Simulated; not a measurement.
ZnGa$_{2}$O$_{4}$

ZnGa$_{2}$O$_{4}$, 56 atoms, a = 8.33 Å, b = 8.33 Å, c = 8.33 Å, α = 90.00°, β = 90.00°, γ = 90.00°.

Space group Fd-3m; a cell that goes back to a database of computed crystals (as listed there, or changed since), not necessarily the ambient phase; started from the database structure prototype, which need not be the ambient phase; computed pressure about 8 GPa in this cell.

Theory: DFT, PBE, plane waves, PAW.

The density is the valence pseudo-density of a PAW calculation; it isn't the true density close to the nuclei.

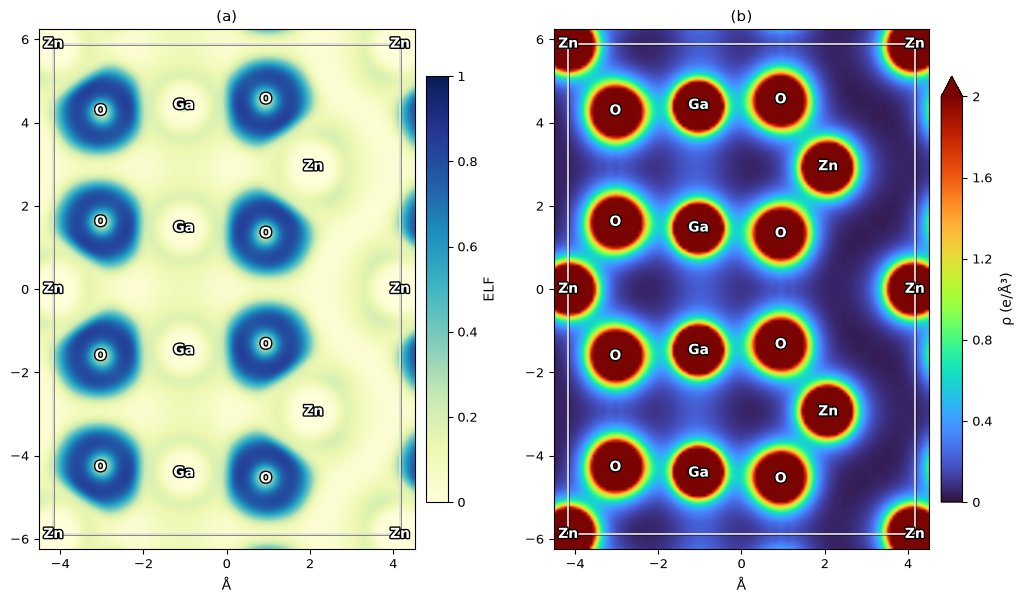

Figure 1. (a) electron localisation function; (b) valence charge density (pseudo) on the (110) plane of the conventional cell.

Interpret the plot.

Answer. The plane passes through Zn, Ga and O nuclei. Zn–O (1.97 Å): ρ at the midpoint is about 0.6 e/Å³; the ELF peaks at about 0.85 in the valence shell of O, 0.6 Å from its nucleus, and is about 0.25 at the midpoint: no localised pair shows between them. Ga–O (1.99 Å): the density is about 0.61 e/Å³ at the midpoint; the ELF peaks at about 0.85 in the valence shell of O, 0.6 Å from its nucleus, and is about 0.30 at the midpoint. Between the atoms the lowest density in this plane is 0.03 e/Å³.

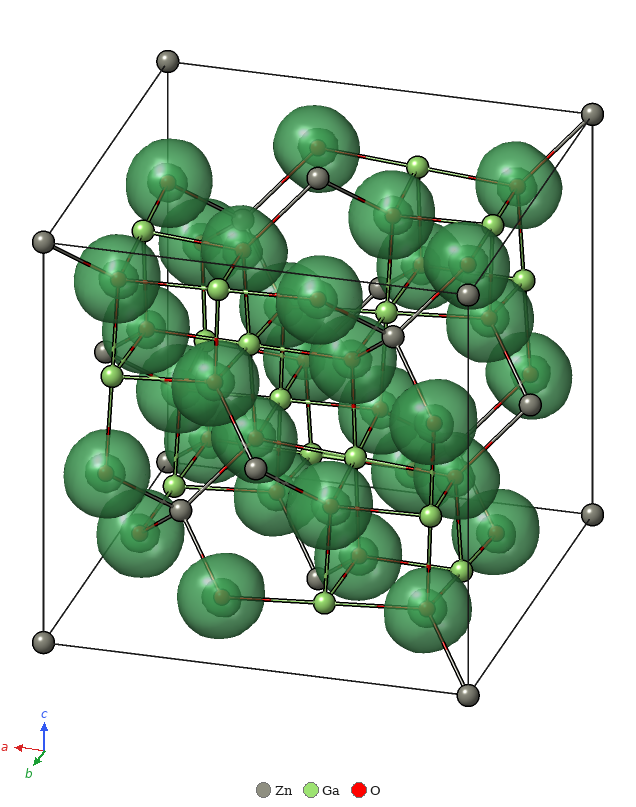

Figure 2. Isosurface of the ELF at 0.7 (green), seen at an oblique angle. Only the valence region is drawn (cores and ρ < 0.01 e/Å³ removed). Sticks mark near contacts.

Identify the bonds, lone pairs and shells in this picture.

Answer. The surface consists of 32 regions wrapped around O (the valence shell of each), counted in one cell of 56 atoms. Any copies at cell faces, edges or corners count once.

Does the calculation give a band gap?

Answer. It is gapped, with a Kohn–Sham gap of 2.6 eV at the computed k-points, an upper bound to the gap of this method.

The PBE band structure behind this (14 atoms in its input) took 5.2 s of wall time on 8 threads of Arm Neoverse V1, with a peak memory of 0.93 GiB. Launch command: `dft run input.yaml --threads 8 --pin off --max-ram 20275MiB --backend cpu --events-out ev --progress --plain --runs-dir out`. The host was shared, so the time is rough. The program was a development build.
